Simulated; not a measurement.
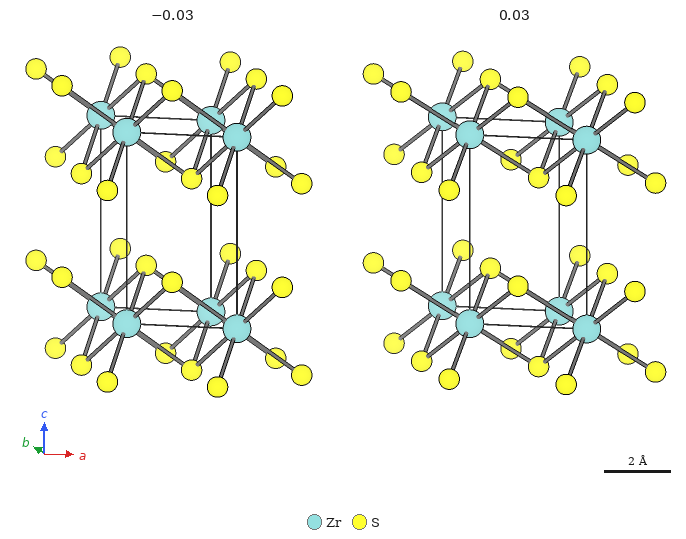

Solid ZrS$_{2}$ (set up in P-3m1), under biaxial strain in the a–b plane (c and atoms relaxed), with energies (extrapolated to zero smearing) counted from the relaxed crystal, which is the row at zero. The picture shows the first and the last member. The picture is a ball-and-stick view of the cell of the calculation, seen slightly off an axis.

Computed with an electronic-structure code: DFT PBEsol, scalar-relativistic, plane waves, PAW. Set-up: plane-wave cutoff 420 eV; k-point mesh 12 × 12 × 6; occupations gaussian; smearing width 0.02 eV; no spin polarisation; force threshold 0.008 eV/Å.

```tsv
strain	energy (meV/atom)	a (Å)	c (Å)	band gap (eV)
−0.03	20.86	3.519	5.917	0.38
−0.02	9.08	3.555	5.911	0.55
−0.01	?	?	?	?
0.0	0.00	3.627	5.887	0.76
0.01	2.14	3.664	5.873	0.83
0.02	8.37	3.700	5.855	0.89
0.03	18.44	3.736	5.839	0.95
```

Q: Estimate the missing row from the others, and compare with the calculation.

A: A parabola through three neighbouring rows (−0.03, −0.02, 0.0) gives, with Lagrange weights, (−0.3333)(20.86) + (1.0000)(9.08) + (0.3333)(0.00) = 2.13 meV/atom. The calculation gives 2.22 meV/atom (a = 3.591 Å, c = 5.899 Å). The estimate is 0.09 meV/atom too low. For the gap a parabola through the rows −0.03, −0.02, 0.0 gives 0.68 eV, and the calculation 0.70 eV (semilocal gaps, lower than measured ones as a rule). From the first member to the last: S–Zr 2.528 → 2.571 Å.

The whole series:

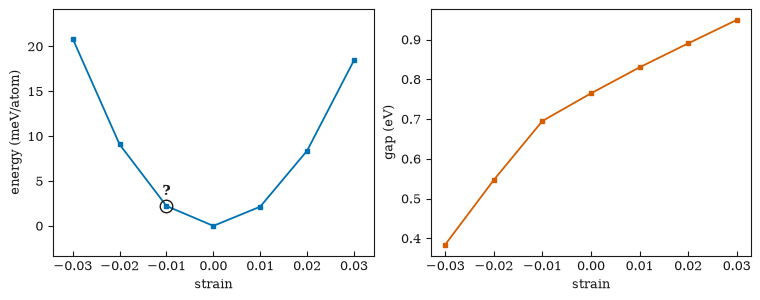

Limits of the set-up: without a dispersion correction the spacing of layers or molecules that only dispersion holds together is unreliable.

Wall time of the runs with 3 atoms in the input, where recorded: PBEsol single point, 5.1 s; PBEsol cell relaxation (6 runs), 23 to 35 s each. They ran on one thread of Intel Xeon Platinum 8375C (Ice Lake). Launch command: `dft run input.yaml --threads 1 --pin off --max-ram 2560MiB --backend cpu --events-out ev --progress --plain --runs-dir out`. This isn't a like-for-like benchmark. The hosts were shared, and the program was a development build.
